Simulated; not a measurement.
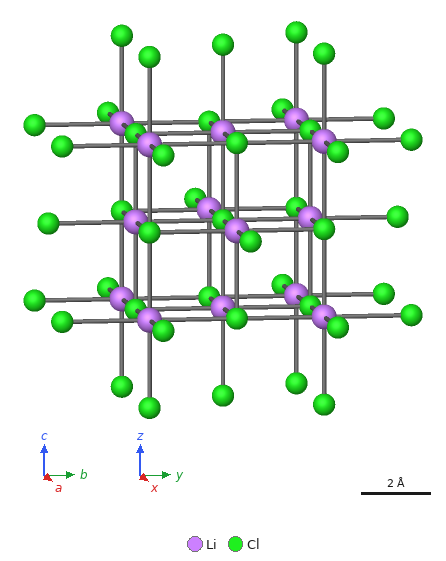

A scan of crystalline LiCl (Fm-3m): the cell is strained equally along x and y and separately along z, with the atoms kept at their fractional coordinates. x, y and z are the Cartesian axes of the input. The picture shows the reference cell. Style: ball-and-stick. Shown: the conventional cell (4 times the calculation's cell), along the a axis, with a slight tilt. Lengths and directions refer to the drawn axes.

Method: DFT r2SCAN, scalar-relativistic, plane waves, PAW. Set-up: plane-wave cutoff 500 eV; k-point mesh 8 × 8 × 8; occupations gaussian; smearing width 0.05 eV; no spin polarisation. Energies (free energies at the smearing named) are counted from the cell as listed in its source, which wasn't relaxed.

The input:
```yaml
crystal:
  lattice:
    - [0.0, 2.56476, 2.56476]
    - [2.56476, 0.0, 2.56476]
    - [2.56476, 2.56476, 0.0]
  atoms:
    - { symbol: Li, position: [0.0, 0.0, 0.0] }
    - { symbol: Cl, position: [0.5, 0.5, 0.5] }
basis:
  ecutwfc: 500
kpoints:
  mp_grid: { grid: [8, 8, 8] }
hamiltonian:
  xc: r2scan
scf:
  occupations: { method: gaussian, width: 0.05 }
output:
  forces: true
  stress: true
  eigenvalues: true
```

Launched with:
```bash
dft run input.yaml --threads 1 --pin off --max-ram 2560MiB --backend cpu --events-out ev --progress --plain --runs-dir out
```

> Predict the energy profile on a grid with rows −0.030, −0.015, 0.000, 0.015, 0.030 and columns −0.030, −0.015, 0.000, 0.015, 0.030 (strain along x and y; strain along z).

Rows: strain along x and y; columns: strain along z; values in meV/atom.

|  | −0.030 | −0.015 | 0.000 | 0.015 | 0.030 |
| --- | --- | --- | --- | --- | --- |
| −0.030 | 12.6 | 8.6 | 6.3 | 5.5 | 5.8 |
| −0.015 | 5.1 | 2.2 | 0.9 | 1.1 | 2.4 |
| 0.000 | 2.0 | 0.2 | 0.0 | 1.2 | 3.5 |
| 0.015 | 2.7 | 2.0 | 2.8 | 5.0 | 8.3 |
| 0.030 | 6.6 | 6.9 | 8.8 | 12.0 | 16.2 |

In pairs of (strain along x and y; strain along z): the lowest computed point lies at (0.000, 0.000) (0.0 meV/atom), the highest at (0.030, 0.030) (16.2 meV/atom). The valley is tilted: raising the in-plane strain is made harder by raising the strain along z. Over the ranges scanned the energy rises more along the first axis, the in-plane strain. The pressure runs from −2.8 GPa at (0.030, 0.030) to 3.4 GPa at (−0.030, −0.030).

Cost: 25 of the runs behind this (r2SCAN single point; inputs of 2 atoms) took 2.1 to 5.1 s of wall time each (median 3.5 s), on one thread of Arm Neoverse V1. The hosts were shared with other jobs. The program was a development build.
